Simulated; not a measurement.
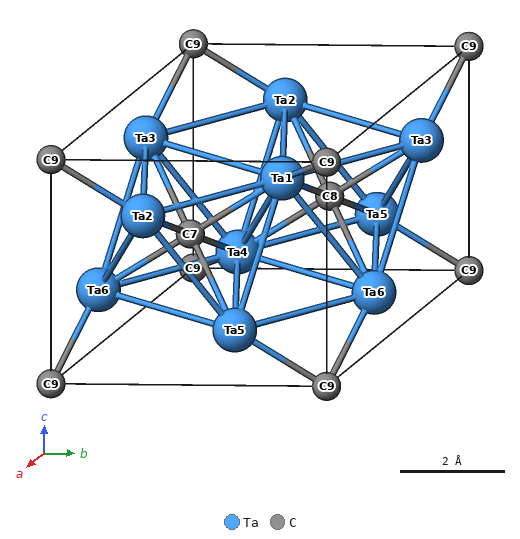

**Figure 1.** The input geometry of the first run (ball-and-stick view of the cell of the calculation, seen at an oblique angle; atoms are numbered from 1 in the order of the input). An atom can appear more than once, as a periodic image. Near neighbours in the periodic cell (some may lie outside the picture): Ta has 3 C at 2.15 to 2.17 Å and 12 Ta at 3.02 to 3.07 Å; C has 6 Ta at 2.15 to 2.17 Å.

# From Ta2C to Hf2N

System: Ta2C (P-31m, 9 atoms in the cell).
Method of the first run: DFT PBEsol, scalar-relativistic, plane waves, PAW, no spin polarisation.
System of the second run: Hf2N (P-31m, 9 atoms in the cell).

On the first run: The structure was made by swapping elements on the sites of another compound; it need not be a known phase. On the second run: The structure was made by swapping elements on the sites of another compound; it need not be a known phase. It belongs to a series of runs on one base structure; here: Ta -> Hf on all its sites, cell and atoms relaxed. Text and figures count atoms from 1; the logs count them from 0 in places.

## The input, the first run
```yaml
crystal:
  lattice:
    - [5.3073791031, 0.0, 0.0]
    - [-2.6536895516, 4.5963251308, 0.0]
    - [0.0, 0.0, 4.9529939197]
  atoms:
    - { symbol: Ta, position: [0.6668041045, 0.6668041045, 0.7527922812] }
    - { symbol: Ta, position: [0.0, 0.3331958955, 0.7527922812] }
    - { symbol: Ta, position: [0.3331958955, 0.0, 0.7527922812] }
    - { symbol: Ta, position: [0.3331958955, 0.3331958955, 0.2472077188] }
    - { symbol: Ta, position: [0.0, 0.6668041045, 0.2472077188] }
    - { symbol: Ta, position: [0.6668041045, 0.0, 0.2472077188] }
    - { symbol: C, position: [0.6666666667, 0.3333333333, 0.5] }
    - { symbol: C, position: [0.3333333333, 0.6666666667, 0.5] }
    - { symbol: C, position: [0.0, 0.0, 0.0] }
basis:
  ecutwfc: 420
kpoints:
  mp_grid: { grid: [12, 12, 8] }
hamiltonian:
  xc: pbesol
scf:
  occupations: { method: gaussian, width: 0.1 }
output:
  forces: true
  stress: true
  eigenvalues: true
  write_density: true
  write_potential: true
  elf: true
  volumetric_format: npy
relax:
  adjacent_minimum: "off"
  f_tol: 0.01
  max_steps: 60
  cell: { stress_tol: 0.1 }
```

Command:
```bash
dft run input.yaml --threads 2 --pin off --max-ram 5120MiB --backend cpu --events-out ev --progress --plain --runs-dir out
```

Hardware: 2 threads of Oxide Virtual Turin-like (Zen 5), 32 GiB of memory available, shared host.

## Output, shortened to warnings, some set-up lines, iterations and results (the first run)
```
Basis set: ecut = 420 eV, 2351 PW (Γ), exchange–correlation on 72×72×72 points (8 copies of the dense FFT grid, shifted against one another)
Symmetry: 12 space group operations
k-points: 131 of 1152
Initial density: superposition of atomic densities (neutral atoms: chi_scale 0, normalization atom), corrected by the library's trained network
[...]
SCF iter   1: F=—  HF=-59584.567630 eV  |F-HF|=—  |Δ(HF+E_count)|=         —  Δρ=6.20e-3  dr2=3.84e-2  ethr=1.77e-3  ⟨swp⟩=6.0  Hψ=27970  notcnv=0
SCF iter   2: F=—  HF=-59584.561547 eV  |F-HF|=—  |Δ(HF+E_count)|=   6.08e-3  Δρ=3.68e-3  dr2=1.52e-2  ethr=4.27e-5  ⟨swp⟩=1.6  Hψ=8396  notcnv=0
SCF iter   3: F=—  HF=-59584.558111 eV  |F-HF|=—  |Δ(HF+E_count)|=   3.44e-3  Δρ=5.79e-4  dr2=7.04e-4  ethr=1.68e-5  ⟨swp⟩=2.0  Hψ=8715  notcnv=0
SCF iter   4: F=—  HF=-59584.557922 eV  |F-HF|=—  |Δ(HF+E_count)|=   1.90e-4  Δρ=2.51e-4  dr2=6.39e-5  ethr=7.83e-7  ⟨swp⟩=2.0  Hψ=9437  notcnv=0
SCF iter   5: F=—  HF=-59584.557908 eV  |F-HF|=—  |Δ(HF+E_count)|=   1.39e-5  Δρ=3.19e-5  dr2=1.09e-6  ethr=7.10e-8  ⟨swp⟩=2.0  Hψ=9162  notcnv=0
[... 30 lines ...]
SCF iter   4: F=—  HF=-59584.666669 eV  |F-HF|=—  |Δ(HF+E_count)|=   1.08e-8  Δρ=3.29e-6  dr2=1.11e-8  ethr=5.45e-11  ⟨swp⟩=2.0  Hψ=9734  notcnv=0
SCF iter   5: F=—  HF=-59584.666669 eV  |F-HF|=—  |Δ(HF+E_count)|=   2.24e-9  Δρ=6.15e-7  dr2=3.91e-10  ethr=1.24e-11  ⟨swp⟩=2.0  Hψ=9495  notcnv=0
SCF iter   6: F=-59584.666669 eV  HF=-59584.666669 eV  |F-HF|=2.18e-11  |Δ(HF+E_count)|=  8.00e-11  Δρ=8.16e-8  dr2=7.30e-12  ethr=1.00e-12  ⟨swp⟩=8.2  Hψ=33042  notcnv=0
SCF 5 converged in 6 iterations: F = -59584.666669 eV  dr2 = 7.30e-12
relax step   5: F+E_penalty+E_count = -59584.66666939 eV  Δ(F+E_penalty+E_count) = -2.143e-3 eV  max|allowed force component| = 1.505e-3 eV/Å  Δτ_max = 0.0000 Å  P = +0.018 …
basis re-selected at this cell: Δ(F+E_penalty+E_count) = -2.143e-3 eV, ΔP = +0.022 GPa vs the last step (what re-selecting the basis moved, of the pressure what is left beyond the Pulay correction that the steps carried, after the strain that the cell walked since its last selection, with what the …
SCF converged after 6 iterations
Free energy (F): -59584.666669 eV
Harris-Foulkes:  -59584.666669 eV  (|F-HF|=2.18e-11)
Internal energy: -59584.652190 eV  (E = F + TS)
E sigma→0 (E₀):  -59584.659430 eV
Entropy (-TS):   -0.014479 eV (-1.609 meV/atom)
Fermi energy:    18.464968 eV
--- Per-component energies (eV) ---
  E_band       = -554.790120
  E_kinetic    = 2471.133640
  E_local      = -3506.015565  (includes V_loc(G=0)·N_el)
  E_nonlocal   = 183.587060
  E_hartree    = 1208.970772
  E_xc         = -1450.584014
  E_vxc        = -1408.004082  (∫ρ·V_xc dr)
  E_paw        = -49922.136751  (= ΣΔE_a)
  E_vpaw       = -713.433493  (= ΣTr[D̂ρ^β])
  E_aug_tail   = 0.000816  (compensation charges beyond the density's cutoff)
  E_ewald      = -8570.953328
  E_core_change = 1.345180  (= ΣΔE_core)
  E_smearing   = -0.014479  (= −TS)
  E_closure    = 0.000000  (closes the sum)
  Σ components = -59584.666669   (vs F -59584.666669, Δ=0.00e0)
--- Forces (eV/Å), atoms counted from 1 ---
  atom   1  Ta    -0.00075256    -0.00130347    -0.00147318
  atom   2  Ta    -0.00075256     0.00130347    -0.00147318
  atom   3  Ta     0.00150512     0.00000000    -0.00147318
  atom   4  Ta     0.00075256     0.00130347     0.00147318
  atom   5  Ta     0.00075256    -0.00130347     0.00147318
  atom   6  Ta    -0.00150512    -0.00000000     0.00147318
  atom   7  C     -0.00000000     0.00000000     0.00000000
  atom   8  C      0.00000000    -0.00000000    -0.00000000
  atom   9  C     -0.00000000     0.00000000     0.00000000
  max |Σ_I F_I| component: 2.04e-17 eV/Å
--- Stress (GPa, compression-positive) ---
       -0.003607       0.000000       0.000000
        0.000000      -0.003607      -0.000000
        0.000000       0.000000       0.060552
  P = ⅓ Tr σ = 0.0178 GPa (0.178 kbar)
--- Relaxed structure (4 steps of the walk, 3 accepted, 1 SCFs on fresh bases) ---
  F+E_penalty+E_count = -59584.66666939 eV   max|allowed force component| = 1.505e-3 eV/Å   (the final SCF, on the basis selected at the relaxed cell)
[...]
```

The input of the second run differs as follows (lines with − go, lines with + come):
```diff
-    - [5.3073791031, 0.0, 0.0]
-    - [-2.6536895516, 4.5963251308, 0.0]
-    - [0.0, 0.0, 4.9529939197]
+    - [5.5295367578, 0.0, 0.0]
+    - [-2.7647683789, 4.7887193034, 0.0]
+    - [0.0, 0.0, 5.0814960742]
-    - { symbol: Ta, position: [0.6668041045, 0.6668041045, 0.7527922812] }
-    - { symbol: Ta, position: [0.0, 0.3331958955, 0.7527922812] }
-    - { symbol: Ta, position: [0.3331958955, 0.0, 0.7527922812] }
-    - { symbol: Ta, position: [0.3331958955, 0.3331958955, 0.2472077188] }
-    - { symbol: Ta, position: [0.0, 0.6668041045, 0.2472077188] }
-    - { symbol: Ta, position: [0.6668041045, 0.0, 0.2472077188] }
-    - { symbol: C, position: [0.6666666667, 0.3333333333, 0.5] }
-    - { symbol: C, position: [0.3333333333, 0.6666666667, 0.5] }
-    - { symbol: C, position: [0.0, 0.0, 0.0] }
+    - { symbol: Hf, position: [0.6677922661, 0.6677922661, 0.7470190403] }
+    - { symbol: Hf, position: [0.0, 0.3322077339, 0.7470190403] }
+    - { symbol: Hf, position: [0.3322077339, 0.0, 0.7470190403] }
+    - { symbol: Hf, position: [0.3322077339, 0.3322077339, 0.2529809597] }
+    - { symbol: Hf, position: [0.0, 0.6677922661, 0.2529809597] }
+    - { symbol: Hf, position: [0.6677922661, 0.0, 0.2529809597] }
+    - { symbol: "N", position: [0.6666666667, 0.3333333333, 0.5] }
+    - { symbol: "N", position: [0.3333333333, 0.6666666667, 0.5] }
+    - { symbol: "N", position: [0.0, 0.0, 0.0] }
-  mp_grid: { grid: [12, 12, 8] }
+  mp_grid: { grid: [6, 6, 8] }
```

How does the second run compare with the first run?

The total energies belong to different systems, so their difference says nothing on which is more stable or more accurate. The volume per atom goes from 13.59 to 14.97 Å³. The SCF takes 28 iterations over all geometry steps against 30. The irreducible k-points go from 131 to 44. On the same kind of shared host the second run took about 0.69 times as long.

## Output, shortened to warnings, some set-up lines, iterations and results (the second run)
```
Basis set: ecut = 420 eV, 2657 PW (Γ), exchange–correlation on 80×80×72 points (8 copies of the dense FFT grid, shifted against one another)
Symmetry: 12 space group operations
k-points: 44 of 288
Initial density: superposition of atomic densities (neutral atoms: chi_scale 0, normalization atom), corrected by the library's trained network
[...]
SCF iter   1: F=—  HF=-94735.336399 eV  |F-HF|=—  |Δ(HF+E_count)|=         —  Δρ=5.77e-3  dr2=3.30e-2  ethr=1.77e-3  ⟨swp⟩=4.5  Hψ=13020  notcnv=0  defer=117
SCF iter   2: F=—  HF=-94735.333790 eV  |F-HF|=—  |Δ(HF+E_count)|=   2.61e-3  Δρ=3.61e-3  dr2=1.48e-2  ethr=1.93e-5  ⟨swp⟩=2.0  Hψ=6252  notcnv=0  defer=181
SCF iter   3: F=—  HF=-94735.331753 eV  |F-HF|=—  |Δ(HF+E_count)|=   2.04e-3  Δρ=7.91e-4  dr2=1.65e-3  ethr=8.65e-6  ⟨swp⟩=2.0  Hψ=4790  notcnv=0  defer=181
SCF iter   4: F=—  HF=-94735.331251 eV  |F-HF|=—  |Δ(HF+E_count)|=   5.02e-4  Δρ=3.44e-4  dr2=2.08e-4  ethr=9.62e-7  ⟨swp⟩=2.1  Hψ=6799  notcnv=0  defer=181
SCF iter   5: F=—  HF=-94735.331154 eV  |F-HF|=—  |Δ(HF+E_count)|=   9.61e-5  Δρ=2.12e-4  dr2=5.24e-5  ethr=1.22e-7  ⟨swp⟩=2.0  Hψ=7832  notcnv=0  defer=181
[... 26 lines ...]
SCF iter   2: F=—  HF=-94735.331442 eV  |F-HF|=—  |Δ(HF+E_count)|=   6.17e-5  Δρ=3.41e-6  dr2=2.67e-9  ethr=4.00e-12  ⟨swp⟩=4.3  Hψ=14124  notcnv=0
SCF iter   3: F=—  HF=-94735.331442 eV  |F-HF|=—  |Δ(HF+E_count)|=   2.05e-9  Δρ=1.77e-6  dr2=6.60e-10  ethr=1.56e-12  ⟨swp⟩=2.0  Hψ=7164  notcnv=0
SCF iter   4: F=-94735.331442 eV  HF=-94735.331442 eV  |F-HF|=1.46e-11  |Δ(HF+E_count)|=  7.71e-10  Δρ=1.41e-7  dr2=1.78e-11  ethr=1.00e-12  ⟨swp⟩=8.8  Hψ=28203  notcnv=0
SCF 4 converged in 4 iterations: F = -94735.331442 eV  dr2 = 1.78e-11
relax step   4: F+E_penalty+E_count = -94735.33144196 eV  Δ(F+E_penalty+E_count) = -3.047e-4 eV  max|allowed force component| = 3.068e-3 eV/Å  Δτ_max = 0.0000 Å  P = +0.021 …
basis re-selected at this cell: Δ(F+E_penalty+E_count) = -3.047e-4 eV, ΔP = +0.002 GPa vs the last step (what re-selecting the basis moved, of the pressure what is left beyond the Pulay correction that the steps carried, after the strain that the cell walked since its last selection, with what the …
SCF converged after 4 iterations
Free energy (F): -94735.331442 eV
Harris-Foulkes:  -94735.331442 eV  (|F-HF|=1.46e-11)
Internal energy: -94735.299768 eV  (E = F + TS)
E sigma→0 (E₀):  -94735.315605 eV
Entropy (-TS):   -0.031674 eV (-3.519 meV/atom)
Fermi energy:    21.220344 eV
--- Per-component energies (eV) ---
  E_band       = 658.848455
  E_kinetic    = 2946.182312
  E_local      = -29451.935862  (includes V_loc(G=0)·N_el)
  E_nonlocal   = -7293.544512
  E_hartree    = 13916.047947
  E_xc         = -1970.499367
  E_vxc        = -1831.780660  (∫ρ·V_xc dr)
  E_paw        = -41211.832470  (= ΣΔE_a)
  E_vpaw       = 8457.831691  (= ΣTr[D̂ρ^β])
  E_aug_tail   = 0.000273  (compensation charges beyond the density's cutoff)
  E_ewald      = -31677.308935
  E_core_change = 7.590846  (= ΣΔE_core)
  E_smearing   = -0.031674  (= −TS)
  E_closure    = 0.000000  (closes the sum)
  Σ components = -94735.331442   (vs F -94735.331442, Δ=0.00e0)
--- Forces (eV/Å), atoms counted from 1 ---
  atom   1  Hf     0.00077922     0.00134965     0.00306810
  atom   2  Hf     0.00077922    -0.00134965     0.00306810
  atom   3  Hf    -0.00155845    -0.00000000     0.00306810
  atom   4  Hf    -0.00077922    -0.00134965    -0.00306810
  atom   5  Hf    -0.00077922     0.00134965    -0.00306810
  atom   6  Hf     0.00155845     0.00000000    -0.00306810
  atom   7  N     -0.00000000    -0.00000000     0.00000000
  atom   8  N      0.00000000     0.00000000    -0.00000000
  atom   9  N     -0.00000000     0.00000000     0.00000000
  max |Σ_I F_I| component: 1.13e-17 eV/Å
--- Stress (GPa, compression-positive) ---
        0.013305      -0.000000       0.000000
       -0.000000       0.013305      -0.000000
        0.000000      -0.000000       0.035417
  P = ⅓ Tr σ = 0.0207 GPa (0.207 kbar)
--- Relaxed structure (3 steps of the walk, 2 accepted, 1 SCFs on fresh bases) ---
  F+E_penalty+E_count = -94735.33144196 eV   max|allowed force component| = 3.068e-3 eV/Å   (the final SCF, on the basis selected at the relaxed cell)
[...]
```

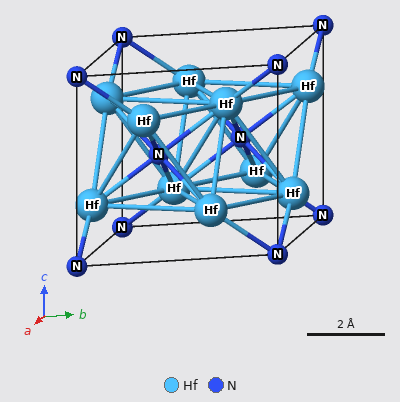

**Figure 2.** The input structure of the second run (ball-and-stick view of the cell of the calculation, seen slightly off an axis). An atom can appear more than once, as a periodic image.

## The two runs side by side

| quantity | the first run | the second run |
| --- | --- | --- |
| outcome | converged | converged |
| free energy per atom (eV) | −6620.5185 | −10526.1479 |
| energy per atom, smearing taken to zero (eV) | −6620.5177 | −10526.1462 |
| gap on the mesh (eV) | 0.00 | 0.00 |
| pressure (GPa) | 0.02 | 0.02 |
| volume per atom (Å³) | 13.59 | 14.97 |
| largest force (eV/Å) | 0.002 | 0.003 |
| SCF iterations | 30 | 28 |
| irreducible k-points | 131 | 44 |
| wall time (shared host) | 1.9 min | 78 s |

For the first run: Spin–orbit coupling is left out, which matters for Ta. For the second run: Spin–orbit coupling is left out, which matters for Hf. The cell holds an odd number of electrons but the run has no spin polarisation.
